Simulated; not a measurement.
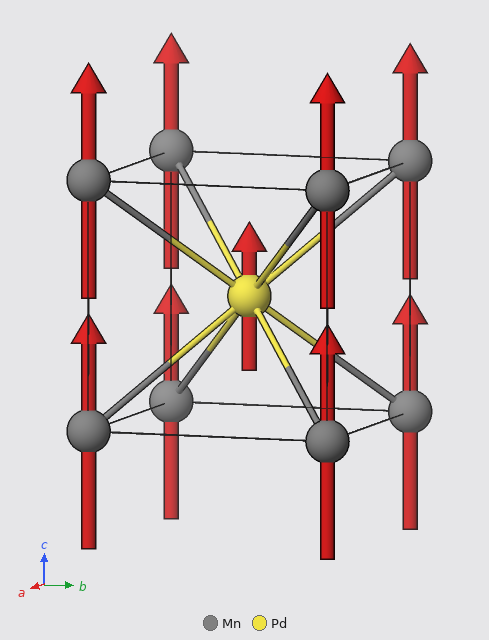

The structure above is drawn in ball-and-stick style and viewed slightly off an axis. One simulation cell is framed, with atoms on its boundary repeated. Arrows are the site magnetic moments above 0.25 μB; longer means larger, and red and blue are up and down (without spin-orbit coupling the axis itself is arbitrary).

This is the state reached for MnPd. Theory: DFT PBE, scalar-relativistic, plane waves, PAW. Numerical settings: plane-wave cutoff 420 eV, 12×12×12 k-points, Gaussian smearing of 0.15 eV, collinear spins.

Q: Read the magnetic state from the picture.

A: Ferromagnetic (within this cell). Site moments: 1 Mn +4.0 μB and 1 Pd +0.4 μB. The net spin moment of the whole cell is 4.5 μB.

The structure comes from a structure listed in the Materials Project. Earlier steps of the study may have refined or changed the cell and positions. It was run through an electronic-structure code as a DFT input.

Time and hardware: the PBE single point behind this (2 atoms in its input) took 23 s (wall time) on one thread of Intel Xeon at 2.5 GHz (Skylake/Cascade Lake), with a peak memory of 0.43 GiB. The host was shared, so the time is rough. The program was a development build.
